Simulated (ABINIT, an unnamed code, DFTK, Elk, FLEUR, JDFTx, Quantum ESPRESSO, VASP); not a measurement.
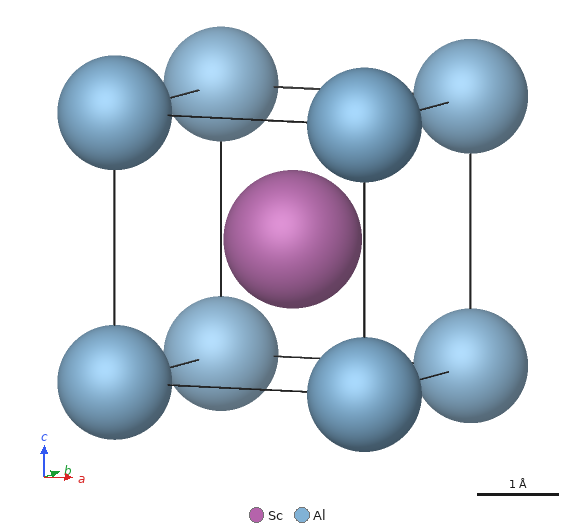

ScAl, caesium chloride (CsCl, B2) type, space group Pm-3m (No. 221), a = 3.370 Å, b = 3.370 Å, c = 3.370 Å, α = 90.00°, β = 90.00°, γ = 90.00° (19.14 Å³/atom). The crystal in a spheres-only representation, seen slightly off an axis. The parallelepiped is the conventional unit cell. The cell is a structure listed in the Materials Project. It needn't be the stable form of this composition.

The cell was scaled uniformly, at fixed shape and fractional positions, in eight programs or potential sets. Alike in all runs: functional PBE; k mesh 8 × 8 × 8 on the run's cell of 2 atoms; occupations fermi-dirac, width 0.05 eV; no spin polarisation; no spin-orbit coupling.

Energies from DFTK (PseudoDojo 0.4.1 standard):

```tsv
volume (Å³/atom)	E − E(lowest point) (meV/atom)
17.994	22.58
18.377	10.58
18.759	3.19
19.142	0.00
19.525	0.60
19.908	4.62
20.291	11.74
```

**Fit a third-order Birch-Murnaghan equation of state to these points.**

V0 = 19.27 Å³/atom (a0 = 3.378 Å), B0 = 77.1 GPa and B0′ = 4.0. V0 lies 0.7 % above the volume of the cell as given.

The same fit in all programs:

| program | V0 (Å³/atom) | a0 (Å) | B0 (GPa) | B0′ |
| --- | --- | --- | --- | --- |
| DFTK (PseudoDojo 0.4.1 standard) | 19.27 | 3.378 | 77.1 | 4.0 |
| Elk (all-electron) | 19.28 | 3.379 | 76.9 | 4.0 |
| ABINIT (JTH PAW PBE v2.0) | 19.28 | 3.378 | 77.1 | 4.0 |
| unnamed-code LAPW (all-electron) | 19.28 | 3.379 | 76.9 | 4.0 |
| JDFTx (PseudoDojo 0.5 standard) | 19.27 | 3.378 | 77.0 | 4.0 |
| VASP (PBE potentials, release 64 Sc_sv, Al) | 19.32 | 3.381 | 76.9 | 4.0 |
| Quantum ESPRESSO (SSSP 1.3 efficiency) | 19.30 | 3.380 | 77.0 | 4.0 |
| FLEUR (all-electron) | ? | ? | ? | ? |

**What does FLEUR (all-electron) give?**

V0 = 19.29 Å³/atom, a0 = 3.379 Å, B0 = 76.9 GPa and B0′ = 4.0. The other rows span 19.27 to 19.32 Å³/atom and 76.9 to 77.1 GPa.

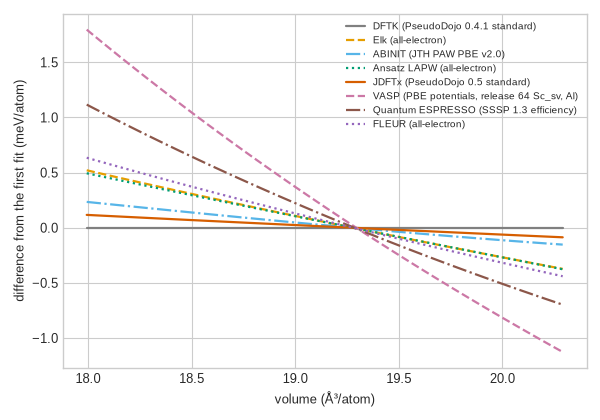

Each fitted curve, counted from its own minimum, less that of DFTK (PseudoDojo 0.4.1 standard). With one functional throughout, the spread comes from potentials, basis sets and numerical settings; B0′ is uncertain by a few tenths over so narrow a range.

Wall time with 2 atoms in the input: PBE equation of state in the unnamed code, 19 s on one thread. Time covers all that its run computed. The hosts were shared with other jobs. The unnamed code was a development build. The version of Quantum ESPRESSO was 7.5.
